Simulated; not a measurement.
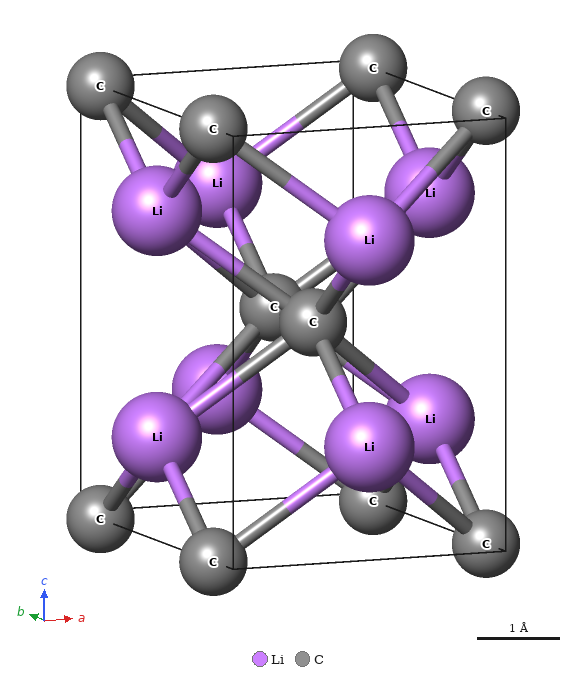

The figure gives a ball-and-stick picture of the atoms, viewed slightly off an axis. Atoms at the boundary of the conventional unit cell (the box) are drawn once for each face, edge or corner they touch.

Lattice: a = 3.61 Å, b = 4.82 Å, c = 5.36 Å, α = 90.00°, β = 90.00°, γ = 90.00°.

Q: What ratio of elements does the structure have?

A: LiC. The cell holds 4 Li, 4 C, counting shared atoms by their share.

Q: What lattice type does the structure have?

A: Body-centred orthorhombic.

Q: Determine the space group.

A: Immm (No. 71), with Li on 4j and C on 4g.

Q: To which atoms is each C bonded?

A: Each C has six Li and one C (about 2.2 to 2.4 Å to Li, 1.2 Å to C).

Q: What extended units do the bonds make?

A: The bonds build a three-dimensional framework.

The cell started as a structure listed in the Materials Project. Earlier steps of the study may have refined or changed the cell and positions. It went into a calculation with the program.

The run behind this (4 atoms in its input) took 22 s (wall time) on 2 threads of AMD EPYC 7R13 (Zen 3), with a peak memory of 0.89 GiB. The host was shared, so the time is rough. The program was a development build.
